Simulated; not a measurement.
System: BeAu, space group P2_13 (No. 198).

The given structure:
```yaml
crystal:
  lattice:
    - [4.66800, 0.00000, 0.00000]
    - [0.00000, 4.66800, 0.00000]
    - [0.00000, 0.00000, 4.66800]
  atoms:
    - { symbol: Be, position: [0.84400, 0.84400, 0.84400] }
    - { symbol: Be, position: [0.65600, 0.15600, 0.34400] }
    - { symbol: Be, position: [0.34400, 0.65600, 0.15600] }
    - { symbol: Be, position: [0.15600, 0.34400, 0.65600] }
    - { symbol: Au, position: [0.15000, 0.15000, 0.15000] }
    - { symbol: Au, position: [0.35000, 0.85000, 0.65000] }
    - { symbol: Au, position: [0.65000, 0.35000, 0.85000] }
    - { symbol: Au, position: [0.85000, 0.65000, 0.35000] }
```

Calculation: volume and cell lengths of one structure relaxed by several density functionals; plane waves with PAW datasets, Γ-centred k mesh. All runs: no spin polarisation.

- occupations: Gaussian
- smearing width: 0.1 eV

The space group named is that of the starting cell.

What does the calculation give for the volume by functional? The cases: LDA; PBE; PBE+D3(BJ).

LDA gives 12.324 Å³/atom, PBE+D3(BJ) 12.558 Å³/atom and PBE 13.075 Å³/atom.

```json
{"functional": "LDA", "volume (Å³/atom)": "12.324"}
{"functional": "PBE", "volume (Å³/atom)": "13.075"}
{"functional": "PBE+D3(BJ)", "volume (Å³/atom)": "12.558"}
```

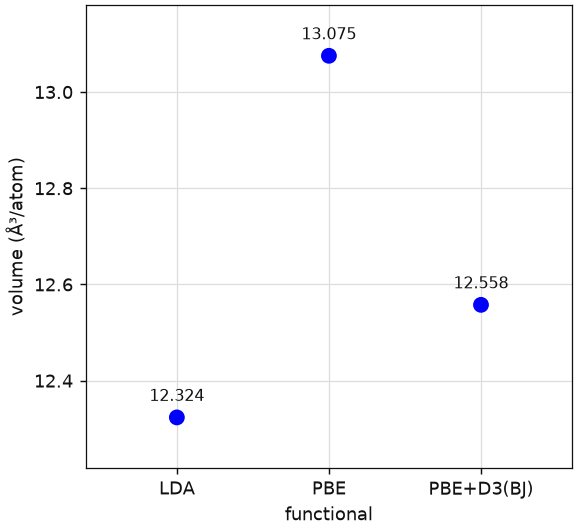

Wall times with 8 atoms in the input, where recorded: PBE+D3(BJ) cell relaxation, 45 s; LDA cell relaxation, 54 s; PBE cell relaxation, 60 s. They ran on 2 threads of Arm Neoverse V2. Launch command: `dft run input.yaml --threads 2 --pin off --max-ram 5120MiB --backend cpu --events-out ev --progress --plain --runs-dir out`. The times give a sense of scale, and aren't a controlled comparison. The hosts were shared with other jobs. The program was a development build.
